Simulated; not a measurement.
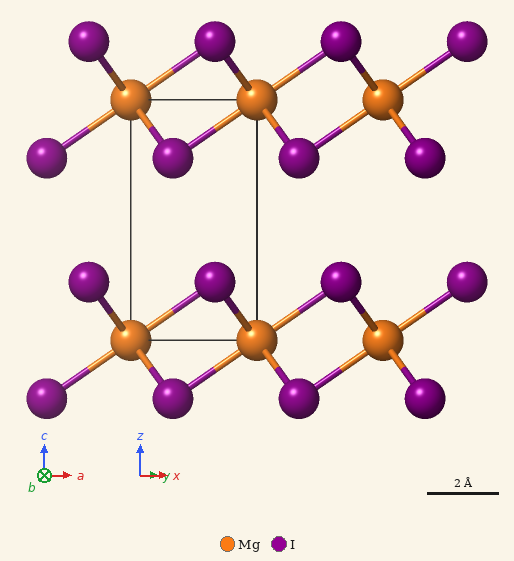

Energy scan for a crystal of MgI2 (P-3m1), in which the cell is strained equally along x and y and separately along z, with the atoms kept at their fractional coordinates. x, y and z are the Cartesian axes of the input. The picture shows the reference cell. The picture is a ball-and-stick view of the cell of the calculation, repeated 2 × 2 × 1 with one cell outlined, seen along the b axis.

Level of theory: DFT PBEsol, scalar-relativistic, plane waves, PAW. Settings: plane-wave cutoff 420 eV; k-point mesh 6 × 6 × 4; occupations gaussian; smearing width 0.05 eV; no spin polarisation. Energies (free energies at the smearing named) are counted from the cell as listed in its source, which wasn't relaxed.

Input file:
```yaml
crystal:
  lattice:
    - [4.1537001214, 0.0, 0.0]
    - [-2.0768500607, 3.5972098248, 0.0]
    - [0.0, 0.0, 6.862]
  atoms:
    - { symbol: Mg, position: [0.0, 0.0, 0.0] }
    - { symbol: I, position: [0.3333333333, 0.6666666667, 0.75763] }
    - { symbol: I, position: [0.6666666667, 0.3333333333, 0.24237] }
basis:
  ecutwfc: 420
kpoints:
  mp_grid: { grid: [6, 6, 4] }
hamiltonian:
  xc: pbesol
scf:
  occupations: { method: gaussian, width: 0.05 }
output:
  forces: true
  stress: true
  eigenvalues: true
  write_density: true
  write_potential: true
  elf: true
  volumetric_format: npy
```

Run as
```bash
dft run input.yaml --threads 1 --pin off --max-ram 2560MiB --backend cpu --events-out ev --progress --plain --runs-dir out
```

> Give the energy at each point on a grid with rows −0.030, −0.015, 0.000, 0.015, 0.030 and columns −0.030, −0.015, 0.000, 0.015, 0.030 (strain along x and y; strain along z).

Rows: strain along x and y; columns: strain along z; values in meV/atom.

|  | −0.030 | −0.015 | 0.000 | 0.015 | 0.030 |
| --- | --- | --- | --- | --- | --- |
| −0.030 | 25.2 | 16.7 | 10.9 | 7.8 | 7.1 |
| −0.015 | 11.1 | 5.1 | 1.6 | 0.6 | 1.8 |
| 0.000 | 5.1 | 1.4 | 0.0 | 0.9 | 3.9 |
| 0.015 | 6.4 | 4.7 | 5.2 | 7.9 | 12.5 |
| 0.030 | 14.0 | 14.2 | 16.5 | 20.8 | 26.8 |

In pairs of (strain along x and y; strain along z): the lowest computed point lies at (0.000, 0.000) (0.0 meV/atom), the highest at (0.030, 0.030) (26.8 meV/atom). The valley is tilted: raising the in-plane strain is made harder by raising the strain along z (cross term 0.49 of the geometric mean of the two curvatures). Over the ranges scanned the energy rises more along the first axis, the in-plane strain. The pressure runs from −2.3 GPa at (0.030, 0.030) to 3.2 GPa at (−0.030, −0.030).

Limits of the set-up: layers or molecules are held without a dispersion correction, so any spacing between them is unreliable.

Timing: 25 of the runs behind this (PBEsol single point; inputs of 3 atoms) needed 3.1 to 4.5 s of wall time each (median 3.7 s), on one thread of Arm Neoverse V1 or Arm Neoverse V2. The hosts were shared with other jobs. The program was a development build.
